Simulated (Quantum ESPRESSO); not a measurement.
# Geometry relaxation of Ti3Ga (part 1 of 2)

The run: geometry relaxation of Ti3Ga (P1, 4 atoms in the cell). Method and program: Kohn-Sham DFT of a periodic cell, LDA with D2, GBRV 1.5 PBEsol, no spin polarisation (Quantum ESPRESSO 7.5).

The structure derives from a Materials Project entry.

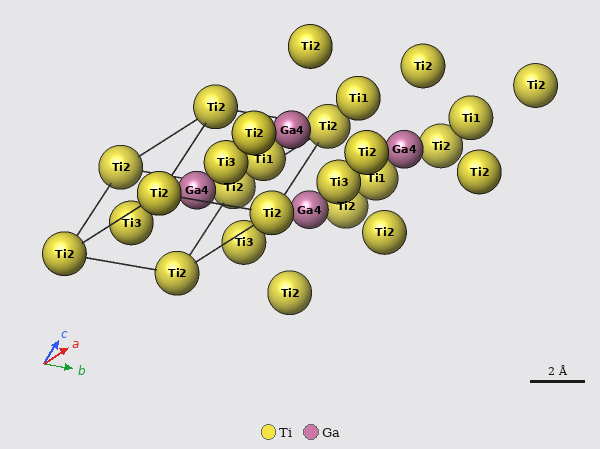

Figure 1. The starting structure (spheres-only view of the cell of the calculation, repeated 2 × 2 × 1, seen at an oblique angle; atoms are numbered from 1 in the order of the input). An atom can appear more than once, as a periodic image.

Input file:
```
&CONTROL
  calculation = 'relax'
  prefix = 'pwscf'
  outdir = './tmp'
  pseudo_dir = './pseudo'
  tprnfor = .true.
  disk_io = 'low'
  nstep = 40
  forc_conv_thr = 0.0004
  etot_conv_thr = 1d-05
/
&SYSTEM
  ibrav = 0
  nat = 4
  ntyp = 2
  ecutwfc = 45
  ecutrho = 360
  nbnd = 37
  input_dft = 'pz'
  occupations = 'smearing'
  smearing = 'fd'
  degauss = 0.00367493
  vdw_corr = 'grimme-d2'
/
&ELECTRONS
  conv_thr = 8d-10
  electron_maxstep = 120
  mixing_beta = 0.05
/
&IONS
  ion_dynamics = 'bfgs'
/
ATOMIC_SPECIES
Ti    47.8670 ti_pbesol_v1.4.uspp.F.UPF
Ga    69.7230 ga_pbesol_v1.4.uspp.F.UPF
CELL_PARAMETERS angstrom
   0.0000000000    3.1977420000    3.1977420000
   3.1977420000    0.0000000000    3.1977420000
   3.1977420000    3.1977420000    0.0000000000
ATOMIC_POSITIONS angstrom
Ti     4.8117059905    4.7987854500    4.8124844168
Ti     3.1964752785    3.2045060238    6.3661282808
Ti     1.5736331730    1.5832076283    1.6251358778
Ga     3.2091535580    3.2044688660    3.1849613927
K_POINTS automatic
1 1 1 0 0 0
```

Run on 1 thread of Intel Xeon (Granite Rapids), 16 GiB of memory available, shared host.

Launch command:
```bash
OMP_NUM_THREADS=1 pw.x -in pw.in > pw.out
```

What the program printed:
```
This program is part of the open-source Quantum ESPRESSO suite
     for quantum simulation of materials; please cite
         "P. Giannozzi et al., J. Phys.:Condens. Matter 21 395502 (2009);
         "P. Giannozzi et al., J. Phys.:Condens. Matter 29 465901 (2017);
         "P. Giannozzi et al., J. Chem. Phys. 152 154105 (2020);
          URL
     in publications or presentations arising from this work. More details at

     IMPORTANT: XC functional enforced from input :
     Exchange-correlation= PZ
                           (   1   1   0   0   0   0   0)
     Any further DFT definition will be discarded
     Please, verify this is what you really want

     G-vector sticks info
     --------------------
     sticks:   dense  smooth     PW     G-vecs:    dense   smooth      PW
     Sum        1813     913    223                50989    18053    2229

     Using Slab Decomposition

     bravais-lattice index     =            0
     lattice parameter (alat)  =       8.5459  a.u.
     unit-cell volume          =     441.3233 (a.u.)^3
     number of atoms/cell      =            4
     number of atomic types    =            2
     number of electrons       =        55.00
     number of Kohn-Sham states=           37
     kinetic-energy cutoff     =      45.0000  Ry
     charge density cutoff     =     360.0000  Ry
     scf convergence threshold =      8.0E-10
     mixing beta               =       0.0500
     number of iterations used =            8  plain     mixing
     energy convergence thresh.=      1.0E-05
     force convergence thresh. =      4.0E-04
     Exchange-correlation= PZ
                           (   1   1   0   0   0   0   0)
     nstep                     =           40

     celldm(1)=   8.545890  celldm(2)=   0.000000  celldm(3)=   0.000000
     celldm(4)=   0.000000  celldm(5)=   0.000000  celldm(6)=   0.000000

     crystal axes: (cart. coord. in units of alat)
               a(1) = (   0.000000   0.707107   0.707107 )
               a(2) = (   0.707107   0.000000   0.707107 )
               a(3) = (   0.707107   0.707107   0.000000 )

     reciprocal axes: (cart. coord. in units 2 pi/alat)
               b(1) = ( -0.707107  0.707107  0.707107 )
               b(2) = (  0.707107 -0.707107  0.707107 )
               b(3) = (  0.707107  0.707107 -0.707107 )

     PseudoPot. # 1 for Ti read from file:
     ti_pbesol_v1.4.uspp.F.UPF
     Pseudo is Ultrasoft + core correction, Zval = 12.0
     Generated by new atomic code, or converted to UPF format
     Using radial grid of  851 points,  6 beta functions with:
                l(1) =   0
                l(2) =   0
                l(3) =   1
                l(4) =   1
                l(5) =   2
                l(6) =   2
     Q(r) pseudized with  6 coefficients,  rinner =    1.000   1.000   1.000
                                                       1.000   1.000

     PseudoPot. # 2 for Ga read from file:
     ga_pbesol_v1.4.uspp.F.UPF
     Pseudo is Ultrasoft + core correction, Zval = 19.0
     Generated by new atomic code, or converted to UPF format
     Using radial grid of  871 points,  6 beta functions with:
                l(1) =   0
                l(2) =   0
                l(3) =   1
                l(4) =   1
                l(5) =   2
                l(6) =   2
     Q(r) pseudized with  8 coefficients,  rinner =    1.250   1.250   1.250
                                                       1.250   1.250

     atomic species   valence    mass     pseudopotential
     Ti               12.00    47.86700     Ti( 1.00)
     Ga               19.00    69.72300     Ga( 1.00)

     No symmetry found

   Cartesian axes

     site n.     atom                  positions (alat units)
         1        Ti     tau(   1) = (   1.0639976   1.0611406   1.0641698  )
         2        Ti     tau(   2) = (   0.7068267   0.7086025   1.4077222  )
         3        Ti     tau(   3) = (   0.3479726   0.3500898   0.3593613  )
         4        Ga     tau(   4) = (   0.7096302   0.7085943   0.7042806  )

     -------------------------------------------------
     Parameters for Dispersion (Grimme-D2) Correction:
     -------------------------------------------------
       atom      VdW radius       C_6

        Ti         2.952        374.666
        Ga         3.118        589.405

     number of k points=     1  Fermi-Dirac smearing, width (Ry)=  0.0037
                       cart. coord. in units 2pi/alat
        k(    1) = (   0.0000000   0.0000000   0.0000000), wk =   2.0000000

     Dense  grid:    50989 G-vectors     FFT dimensions: (  54,  54,  54)

     Smooth grid:    18053 G-vectors     FFT dimensions: (  40,  40,  40)

     Check: negative core charge=   -0.000014

     Initial potential from superposition of free atoms

     starting charge      50.9999, renormalised to      55.0000

     negative rho (up, down):  3.886E-03 0.000E+00
     Starting wfcs are   42 randomized atomic wfcs

     Self-consistent Calculation

     iteration #  1     ecut=    45.00 Ry     beta= 0.05
     Davidson diagonalization with overlap
     ethr =  1.00E-02,  avg # of iterations =  5.0

     negative rho (up, down):  3.385E-03 0.000E+00

     total energy              =    -771.61212085 Ry
     estimated scf accuracy    <     122.05477085 Ry

     iteration #  2     ecut=    45.00 Ry     beta= 0.05
     Davidson diagonalization with overlap
     ethr =  1.00E-02,  avg # of iterations =  5.0

     negative rho (up, down):  3.348E-03 0.000E+00

     total energy              =    -772.88702718 Ry
     estimated scf accuracy    <      11.36573189 Ry

     iteration #  3     ecut=    45.00 Ry     beta= 0.05
     Davidson diagonalization with overlap
     ethr =  1.00E-02,  avg # of iterations =  1.0

     negative rho (up, down):  3.295E-03 0.000E+00

     total energy              =    -772.05033405 Ry
     estimated scf accuracy    <       3.46420131 Ry

     iteration #  4     ecut=    45.00 Ry     beta= 0.05
     Davidson diagonalization with overlap
     ethr =  6.30E-03,  avg # of iterations =  2.0

     negative rho (up, down):  3.132E-03 0.000E+00

     total energy              =    -772.09888658 Ry
     estimated scf accuracy    <       0.54216867 Ry

     iteration #  5     ecut=    45.00 Ry     beta= 0.05
     Davidson diagonalization with overlap
     ethr =  9.86E-04,  avg # of iterations =  3.0

     negative rho (up, down):  3.000E-03 0.000E+00

     total energy              =    -772.32363801 Ry
     estimated scf accuracy    <       0.50038114 Ry

     iteration #  6     ecut=    45.00 Ry     beta= 0.05
     Davidson diagonalization with overlap
     ethr =  9.10E-04,  avg # of iterations =  2.0

     negative rho (up, down):  2.735E-03 0.000E+00

     total energy              =    -772.27627108 Ry
     estimated scf accuracy    <       0.18967050 Ry

     iteration #  7     ecut=    45.00 Ry     beta= 0.05
     Davidson diagonalization with overlap
     ethr =  3.45E-04,  avg # of iterations =  2.0

     negative rho (up, down):  2.451E-03 0.000E+00

     total energy              =    -772.27995112 Ry
     estimated scf accuracy    <       0.04468126 Ry

     iteration #  8     ecut=    45.00 Ry     beta= 0.05
     Davidson diagonalization with overlap
     ethr =  8.12E-05,  avg # of iterations =  2.0

     negative rho (up, down):  2.100E-03 0.000E+00

     total energy              =    -772.27792976 Ry
     estimated scf accuracy    <       0.01679707 Ry

     iteration #  9     ecut=    45.00 Ry     beta= 0.05
     Davidson diagonalization with overlap
     ethr =  3.05E-05,  avg # of iterations =  2.0

     negative rho (up, down):  1.644E-03 0.000E+00

     total energy              =    -772.27846904 Ry
     estimated scf accuracy    <       0.01059698 Ry

     iteration # 10     ecut=    45.00 Ry     beta= 0.05
     Davidson diagonalization with overlap
     ethr =  1.93E-05,  avg # of iterations =  2.0

     negative rho (up, down):  1.607E-03 0.000E+00

     total energy              =    -772.27910874 Ry
     estimated scf accuracy    <       0.00487335 Ry

[... 108 further cycles ...]
     iteration #  4     ecut=    45.00 Ry     beta= 0.05
     Davidson diagonalization with overlap
     ethr =  2.98E-10,  avg # of iterations =  2.0

     negative rho (up, down):  1.343E-03 0.000E+00

     total energy              =    -772.28097500 Ry
     estimated scf accuracy    <       0.00000005 Ry

     iteration #  5     ecut=    45.00 Ry     beta= 0.05
     Davidson diagonalization with overlap
     ethr =  9.47E-11,  avg # of iterations =  2.0

     negative rho (up, down):  1.343E-03 0.000E+00

     total energy              =    -772.28097500 Ry
     estimated scf accuracy    <       0.00000002 Ry

     iteration #  6     ecut=    45.00 Ry     beta= 0.05
     Davidson diagonalization with overlap
     ethr =  3.11E-11,  avg # of iterations =  4.0

     negative rho (up, down):  1.343E-03 0.000E+00

     total energy              =    -772.28097500 Ry
     estimated scf accuracy    <          3.2E-09 Ry

     iteration #  7     ecut=    45.00 Ry     beta= 0.05
     Davidson diagonalization with overlap
     ethr =  5.78E-12,  avg # of iterations =  2.0

     negative rho (up, down):  1.343E-03 0.000E+00

     total energy              =    -772.28097500 Ry
     estimated scf accuracy    <          7.8E-10 Ry

     iteration #  8     ecut=    45.00 Ry     beta= 0.05
     Davidson diagonalization with overlap
     ethr =  1.42E-12,  avg # of iterations =  1.0

     negative rho (up, down):  1.343E-03 0.000E+00

     total energy              =    -772.28097500 Ry
     estimated scf accuracy    <          4.5E-10 Ry

     iteration #  9     ecut=    45.00 Ry     beta= 0.05
     Davidson diagonalization with overlap
     ethr =  8.14E-13,  avg # of iterations =  2.0

     negative rho (up, down):  1.343E-03 0.000E+00

     total energy              =    -772.28097500 Ry
     estimated scf accuracy    <          1.8E-10 Ry

     iteration # 10     ecut=    45.00 Ry     beta= 0.05
     Davidson diagonalization with overlap
     ethr =  3.29E-13,  avg # of iterations =  2.0

     negative rho (up, down):  1.343E-03 0.000E+00

     total energy              =    -772.28097500 Ry
     estimated scf accuracy    <          5.1E-11 Ry

     iteration # 11     ecut=    45.00 Ry     beta= 0.05
     Davidson diagonalization with overlap
     ethr =  1.00E-13,  avg # of iterations =  2.0

     negative rho (up, down):  1.343E-03 0.000E+00
```

Run time: the LDA+D2 relaxation behind this (4 atoms in its input) took 94 s (wall time) on one thread of Intel Xeon 6975P-C (Granite Rapids). The machine was shared with other jobs.
